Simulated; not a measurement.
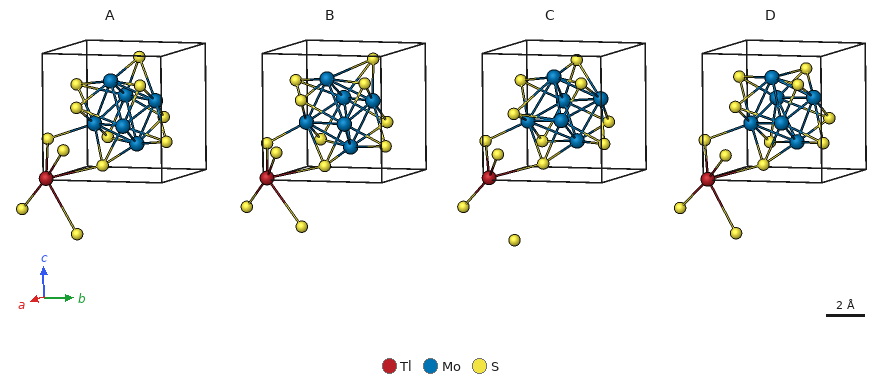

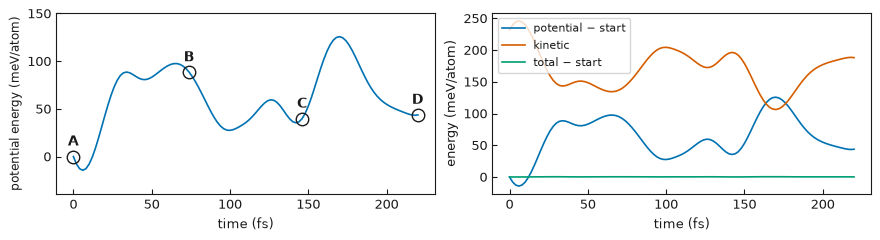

Molecular dynamics of a 15-atom cell of TlMo$_{6}$S$_{8}$, 220 fs long. It starts from the last geometry of an earlier run, with fresh velocities. Frames (A at 0 fs, B at 74 fs, C at 146 fs, D at 220 fs) and the history of the run. Style: ball-and-stick. Shown: the simulation cell, slightly off an axis. Bonds to atoms that aren't drawn are left out.

Theory: DFT r2SCAN, scalar-relativistic, plane waves, PAW. Set-up: plane-wave cutoff 250 eV; k-point mesh 1 × 1 × 1; Fermi-Dirac smearing 0.05 eV; constant energy (NVE); velocities drawn for 1920 K; time step 2 fs.

### Describe the run.

Root-mean-square distances from the starting positions over the second half, with the common drift of all atoms taken out: S 0.37 Å, Mo 0.31 Å, Tl 0.16 Å. That is small against the typical shortest distance between atoms in the first frame, about 2.4 Å: the atoms vibrate about their sites and the arrangement holds. The mean temperature in the second half is 1363 K (standard deviation 234 K). The potential energy in the second half lies on average 67.3 meV per atom above the first frame. The plane-wave cutoff is below what these potentials need, so energies and forces are off.

Limits of the set-up: the cutoff lies below the recommended one.

Time and hardware: the r2SCAN dynamics run behind this (15 atoms in its input) took 19 min of wall time on one thread of Arm Neoverse V1, with a peak memory of 0.58 GiB. The command was `dft run input.yaml --threads 1 --pin off --max-ram 3072MiB --backend cpu --events-out ev --progress --plain --runs-dir out`. The host was shared with other jobs. The program was a development build.
